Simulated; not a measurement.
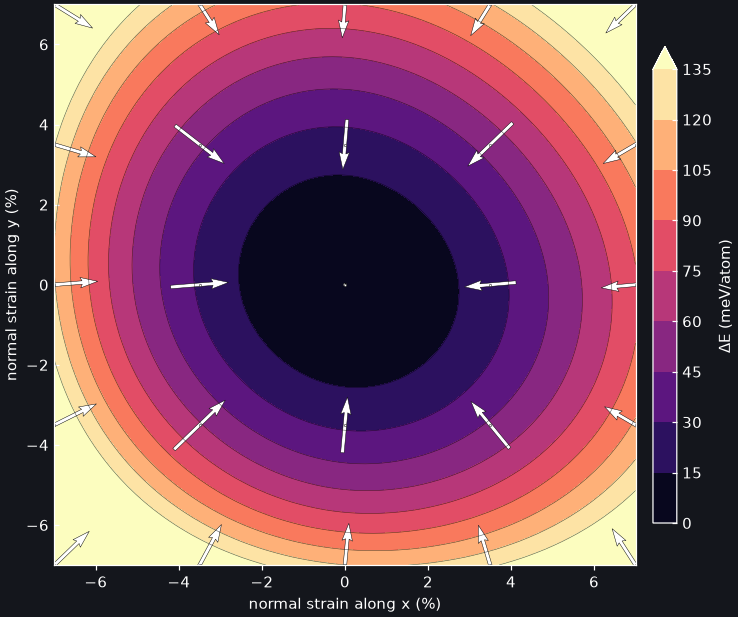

Energy landscape of C (R-3m, No. 166; 10 atoms in the cell). The energy is mapped over two homogeneous strains (x along [1 0 0], y along [1 2 0], z along [0 0 1] of the conventional cell). The first coordinate is: normal strain along x; the second: normal strain along y. Nothing is relaxed (fractional coordinates fixed). The scan uses a 5 × 5 grid. All energies are given in meV/atom relative to the lowest grid point. Method: DFT PBEsol, scalar-relativistic, plane waves, PAW. Settings: cutoff 520 eV, k-mesh 12×12×12, gaussian smearing 0.05 eV, no spin polarisation.

The picture shows filled contours, dots at the grid points, arrows along the force (downhill), their lengths compressed, one colour for all values above the top of the scale. Between grid points the surface is interpolated. 

Describe this landscape.

Answer. The lowest grid point is at normal strain along x = 0.0 %, normal strain along y = 0.0 %. It is the only kind of minimum in the scanned range. The highest grid point, normal strain along x = −7.0 %, normal strain along y = −7.0 %, lies 268 meV/atom above the lowest. Round the minimum the two coordinates are weakly coupled (coupling 0.09 in units of the two stiffnesses). The gap on the k-mesh is 4.4 eV at the lowest point and runs from 1.6 to 4.7 eV over the map.

Each point was launched as `dft run input.yaml --threads 2 --pin off --max-ram 4096MiB --backend cpu --events-out ev --progress --plain --runs-dir out`. The whole map (25 points run) took 13 min on 2 threads of Arm Neoverse V1 (shared host).

PAW datasets: the set soft_1.
